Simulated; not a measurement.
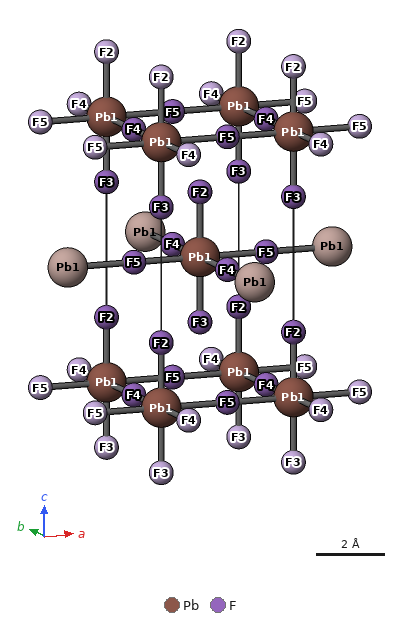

Figure 1. The structure (ball-and-stick view of the cell 2 times as large as that of the calculation, set on its symmetry axes, seen slightly off an axis; neighbours outside the cell are drawn fainter; atoms are numbered from 1 in the order of the input). Near neighbours in the crystal (not all of them lie inside the picture): Pb has 6 F at 1.97 to 2.12 Å; F has 1 Pb at 1.97 Å; F has 2 Pb at 2.12 Å.

**Two runs on PbF₄**

System: PbF₄ (I4/mmm, 5 atoms in the cell).
Method of run 1: DFT, PBE, all-electron LAPW, scalar-relativistic, no spin polarisation.

The structure derives from an entry of the Crystallography Open Database. Text and figures count atoms from 1; the logs count them from 0 in places.

The input, run 1:
```yaml
crystal:
  lattice:
    - [-2.1235, 2.1235, 4.015]
    - [2.1235, -2.1235, 4.015]
    - [2.1235, 2.1235, -4.015]
  atoms:
    - { symbol: Pb, position: [0.0, 0.0, 0.0] }
    - { symbol: F, position: [0.245, 0.245, 0.0] }
    - { symbol: F, position: [0.755, 0.755, 0.0] }
    - { symbol: F, position: [0.5, 0.0, 0.5] }
    - { symbol: F, position: [0.0, 0.5, 0.5] }
kpoints:
  mp_grid: { grid: [7, 7, 7] }
  band_path:
    path:
      - [0.0, 0.0, 0.0]
      - [0.0, 0.0, 0.5]
      - [0.25, 0.25, 0.25]
      - [0.0, 0.5, 0.0]
      - [0.0, 0.0, 0.0]
      - [0.5, 0.5, -0.5]
      - [0.319931596, 0.680068404, -0.319931596]
      - [-0.319931596, 0.319931596, 0.319931596]
      - [0.0, 0.0, 0.0]
    npoints: 14
scf:
  occupations: { method: fermi_dirac, width: 0.01 }
hamiltonian:
  xc: pbe
  pseudopotentials: { kind: all_electron, lapw: { basis_error: 0.001 } }
output:
  forces: true
  stress: true
  eigenvalues: true
  populations: true
  dos: { projected: true, de: 0.2, e_range: [-14, 8] }
```

Command:
```bash
dft run input.yaml --threads 2 --pin off --max-ram 6144MiB --backend cpu --events-out ev --progress --plain --runs-dir out
```

Hardware: 2 threads of Intel Xeon (Sapphire Rapids), 64 GiB of memory available, shared host.

Output, shortened to warnings, some set-up lines, iterations and results (run 1):
```
Basis set: ecut = 470.4328205479158 eV, 1679 PW (Γ), FFT grids on a1+a3, a2+a3, a3, exchange–correlation at level 2
Symmetry: 16 space group operations
k-points: 40 of 343
Initial density: superposition of atomic densities (chi_scale 0.1, normalization cell, long waves kept (reshape's long-wave potential 0.06 eV rms))
[...]
SCF iter   1: F=—  HF=-578942.636156 eV  |F-HF|=—  |Δ(HF+E_count)|=         —  Δρ=7.86e-2  dr2=5.93e0  ethr=6.75e-3  ⟨swp⟩=2.0  Hψ=12778  notcnv=0
SCF iter   2: F=—  HF=-578939.929076 eV  |F-HF|=—  |Δ(HF+E_count)|=    2.71e0  Δρ=1.90e-2  dr2=3.06e-1  ethr=3.50e-4  ⟨swp⟩=2.0  Hψ=11031  notcnv=0
SCF iter   3: F=—  HF=-578939.727829 eV  |F-HF|=—  |Δ(HF+E_count)|=   2.01e-1  Δρ=1.78e-2  dr2=3.66e-1  ethr=3.48e-4  ⟨swp⟩=3.0  Hψ=6711  notcnv=0
SCF iter   4: F=—  HF=-578939.691566 eV  |F-HF|=—  |Δ(HF+E_count)|=         —  Δρ=9.51e-3  dr2=6.83e-2  ethr=3.48e-4  ⟨swp⟩=3.0  Hψ=6464  notcnv=0
SCF iter   5: F=—  HF=-578939.650684 eV  |F-HF|=—  |Δ(HF+E_count)|=   4.09e-2  Δρ=2.13e-3  dr2=2.34e-3  ethr=7.76e-5  ⟨swp⟩=3.0  Hψ=6689  notcnv=0
SCF iter   6: F=—  HF=-578939.651979 eV  |F-HF|=—  |Δ(HF+E_count)|=   1.29e-3  Δρ=5.03e-4  dr2=2.79e-4  ethr=2.66e-6  ⟨swp⟩=3.0  Hψ=6697  notcnv=0
SCF iter   7: F=—  HF=-578939.651642 eV  |F-HF|=—  |Δ(HF+E_count)|=   3.37e-4  Δρ=2.31e-4  dr2=5.92e-5  ethr=3.17e-7  ⟨swp⟩=2.1  Hψ=6367  notcnv=0
SCF iter   8: F=—  HF=-578939.651664 eV  |F-HF|=—  |Δ(HF+E_count)|=   2.26e-5  Δρ=6.84e-5  dr2=5.50e-6  ethr=6.73e-8  ⟨swp⟩=3.0  Hψ=6409  notcnv=0
SCF iter   9: F=—  HF=-578939.651670 eV  |F-HF|=—  |Δ(HF+E_count)|=   5.83e-6  Δρ=1.77e-5  dr2=3.50e-7  ethr=6.26e-9  ⟨swp⟩=3.0  Hψ=6496  notcnv=0
SCF iter  10: F=-578939.651670 eV  HF=-578939.651670 eV  |F-HF|=8.85e-9  |Δ(HF+E_count)|=   2.53e-7  Δρ=5.27e-6  dr2=2.77e-8  ethr=3.98e-10  ⟨swp⟩=3.0  Hψ=6483  notcnv=0
SCF 1 converged in 10 iterations: F = -578939.651670 eV  dr2 = 2.77e-8
NSCF: frozen V_eff on 113 k-points
SCF converged after 10 iterations
Free energy (F): -578939.651670 eV
Harris-Foulkes:  -578939.651670 eV  (|F-HF|=8.85e-9)
Internal energy: -578939.651670 eV  (E = F + TS)
E sigma→0 (E₀):  -578939.651670 eV
Fermi energy:    4.989277 eV
--- Per-component energies (eV) ---
  E_band       = -15482.435398
  E_kinetic    = 665836.069500
  E_xc         = -11714.047645
  E_electrostatic = -1233061.673526  (all electrons and nuclei)
  E_smearing   = -0.000000  (= −TS)
  E_closure    = 0.000000  (closes the sum)
  E_atoms      = -578919.771543  (free atoms, spherical and without spin; not in F)
  Σ components = -578939.651670   (vs F -578939.651670, Δ=0.00e0)
  Basis errors (estimates in eV, not in F): energy 4.8e-4 per atom: plane waves 4.4e-4 (2.7e-4 summed), levels above the bands 0.0e0, relativity 2.5e-7, radial functions 4.3e-5, core shells 1.1e-7; eigenvalues (radial functions only) 3.1e-6; not estimated: angular momenta, meshes, grids; target …
--- Forces (eV/Å), atoms counted from 1 ---
  atom   1  Pb     0.00000000    -0.00000000     0.00000000
  atom   2  F      0.00000000    -0.00000000     0.54214870
  atom   3  F      0.00000000    -0.00000000    -0.54214870
  atom   4  F     -0.00000000     0.00000000     0.00000000
  atom   5  F      0.00000000     0.00000000     0.00000000
  max |Σ_I F_I| component: 5.42e-19 eV/Å
--- Stress (GPa, compression-positive) ---
        7.856958       0.000000       0.000000
        0.000000       7.856958       0.000000
        0.000000       0.000000       6.917370
  P = ⅓ Tr σ = 7.5438 GPa (75.438 kbar)
--- Löwdin populations: 5 sites ---
  site symbol       q [e]
     0     Pb     80.0939
     1      F      9.4222
     2      F      9.4222
     3      F      9.4557
     4      F      9.4557
  spilling = 0.001274 (of n_electrons = 118.000000)
```

The input of run 2 differs as follows (lines with − go, lines with + come):
```diff
-  xc: pbe
+  xc: revpbe
-  dos: { projected: true, de: 0.2, e_range: [-14, 8] }
```

What does this change do to the results?

The total energies belong to different methods, so their difference says nothing on which is more stable or more accurate. The gap on the mesh goes from 2.23 to 2.30 eV. The pressure goes from 7.54 to 10.25 GPa. The largest force goes from 0.542 to 0.615 eV/Å. The functional changes from PBE to revPBE. Along LDA, PBEsol, PBE and RPBE the binding weakens and the preferred volume grows, so the same cell is under more pressure with the later ones. The number of SCF iterations is the same.

Output, shortened to warnings, some set-up lines, iterations and results (run 2):
```
Basis set: ecut = 470.4670159140781 eV, 1679 PW (Γ), FFT grids on a1+a3, a2+a3, a3, exchange–correlation at level 2
Symmetry: 16 space group operations
k-points: 40 of 343
Initial density: superposition of atomic densities (chi_scale 0.1, normalization cell, long waves kept (reshape's long-wave potential 0.06 eV rms))
[...]
SCF iter   1: F=—  HF=-578959.490834 eV  |F-HF|=—  |Δ(HF+E_count)|=         —  Δρ=7.96e-2  dr2=6.04e0  ethr=6.87e-3  ⟨swp⟩=2.0  Hψ=12782  notcnv=0
SCF iter   2: F=—  HF=-578956.721310 eV  |F-HF|=—  |Δ(HF+E_count)|=    2.77e0  Δρ=1.91e-2  dr2=3.08e-1  ethr=3.51e-4  ⟨swp⟩=2.0  Hψ=11006  notcnv=0
SCF iter   3: F=—  HF=-578956.561280 eV  |F-HF|=—  |Δ(HF+E_count)|=   1.60e-1  Δρ=1.79e-2  dr2=3.62e-1  ethr=3.50e-4  ⟨swp⟩=3.0  Hψ=6754  notcnv=0
SCF iter   4: F=—  HF=-578956.555720 eV  |F-HF|=—  |Δ(HF+E_count)|=         —  Δρ=9.74e-3  dr2=7.13e-2  ethr=3.50e-4  ⟨swp⟩=3.0  Hψ=6500  notcnv=0
SCF iter   5: F=—  HF=-578956.517973 eV  |F-HF|=—  |Δ(HF+E_count)|=   3.77e-2  Δρ=2.22e-3  dr2=2.58e-3  ethr=8.10e-5  ⟨swp⟩=3.0  Hψ=6759  notcnv=0
SCF iter   6: F=—  HF=-578956.521007 eV  |F-HF|=—  |Δ(HF+E_count)|=   3.03e-3  Δρ=5.25e-4  dr2=2.70e-4  ethr=2.93e-6  ⟨swp⟩=3.0  Hψ=6932  notcnv=0
SCF iter   7: F=—  HF=-578956.520724 eV  |F-HF|=—  |Δ(HF+E_count)|=   2.84e-4  Δρ=2.47e-4  dr2=5.87e-5  ethr=3.07e-7  ⟨swp⟩=3.0  Hψ=6518  notcnv=0
SCF iter   8: F=—  HF=-578956.520793 eV  |F-HF|=—  |Δ(HF+E_count)|=   6.92e-5  Δρ=7.77e-5  dr2=6.34e-6  ethr=6.67e-8  ⟨swp⟩=3.0  Hψ=6873  notcnv=0
SCF iter   9: F=—  HF=-578956.520806 eV  |F-HF|=—  |Δ(HF+E_count)|=   1.33e-5  Δρ=1.92e-5  dr2=3.75e-7  ethr=7.20e-9  ⟨swp⟩=3.0  Hψ=6774  notcnv=0
SCF iter  10: F=-578956.520807 eV  HF=-578956.520807 eV  |F-HF|=4.70e-8  |Δ(HF+E_count)|=   5.31e-7  Δρ=5.99e-6  dr2=3.70e-8  ethr=4.26e-10  ⟨swp⟩=3.0  Hψ=6593  notcnv=0
SCF 1 converged in 10 iterations: F = -578956.520807 eV  dr2 = 3.70e-8
NSCF: frozen V_eff on 113 k-points
SCF converged after 10 iterations
Free energy (F): -578956.520807 eV
Harris-Foulkes:  -578956.520807 eV  (|F-HF|=4.70e-8)
Internal energy: -578956.520807 eV  (E = F + TS)
E sigma→0 (E₀):  -578956.520807 eV
Fermi energy:    5.161424 eV
--- Per-component energies (eV) ---
  E_band       = -15475.117740
  E_kinetic    = 665867.372731
  E_xc         = -11732.117034
  E_electrostatic = -1233091.776504  (all electrons and nuclei)
  E_smearing   = -0.000000  (= −TS)
  E_closure    = 0.000000  (closes the sum)
  E_atoms      = -578937.929788  (free atoms, spherical and without spin; not in F)
  Σ components = -578956.520807   (vs F -578956.520807, Δ=0.00e0)
  Basis errors (estimates in eV, not in F): energy 5.0e-4 per atom: plane waves 4.5e-4 (2.7e-4 summed), levels above the bands 0.0e0, relativity 3.7e-7, radial functions 5.1e-5, core shells 1.1e-7; eigenvalues (radial functions only) 3.2e-6; not estimated: angular momenta, meshes, grids; target …
--- Forces (eV/Å), atoms counted from 1 ---
  atom   1  Pb     0.00000000    -0.00000000     0.00000000
  atom   2  F      0.00000000    -0.00000000     0.61492404
  atom   3  F      0.00000000    -0.00000000    -0.61492404
  atom   4  F     -0.00000000     0.00000000    -0.00000000
  atom   5  F      0.00000000     0.00000000    -0.00000000
  max |Σ_I F_I| component: 7.59e-19 eV/Å
--- Stress (GPa, compression-positive) ---
       10.568460       0.000000       0.000000
        0.000000      10.568460      -0.000000
        0.000000      -0.000000       9.600675
  P = ⅓ Tr σ = 10.2459 GPa (102.459 kbar)
--- Löwdin populations: 5 sites ---
  site symbol       q [e]
     0     Pb     80.0729
     1      F      9.4269
     2      F      9.4269
     3      F      9.4620
     4      F      9.4620
  spilling = 0.001264 (of n_electrons = 118.000000)
```

The two runs side by side:

| quantity | run 1 | run 2 |
| --- | --- | --- |
| outcome | converged | converged |
| free energy per atom (eV) | −115787.9303 | −115791.3042 |
| gap on the mesh (eV) | 2.23 | 2.30 |
| pressure (GPa) | 7.54 | 10.25 |
| largest force (eV/Å) | 0.542 | 0.615 |
| SCF iterations | 10 | 10 |
| irreducible k-points | 40 | 40 |
| plane waves at Γ | 1679 | 1679 |
| wall time (shared host) | 55 s | 53 s |

For both runs: Spin–orbit coupling is left out, which matters for Pb. For run 1: The cell is under a pressure of 7.5 GPa at this level, so it is not at its volume of zero pressure. For run 2: The cell is under a pressure of 10.2 GPa at this level, so it is not at its volume of zero pressure.
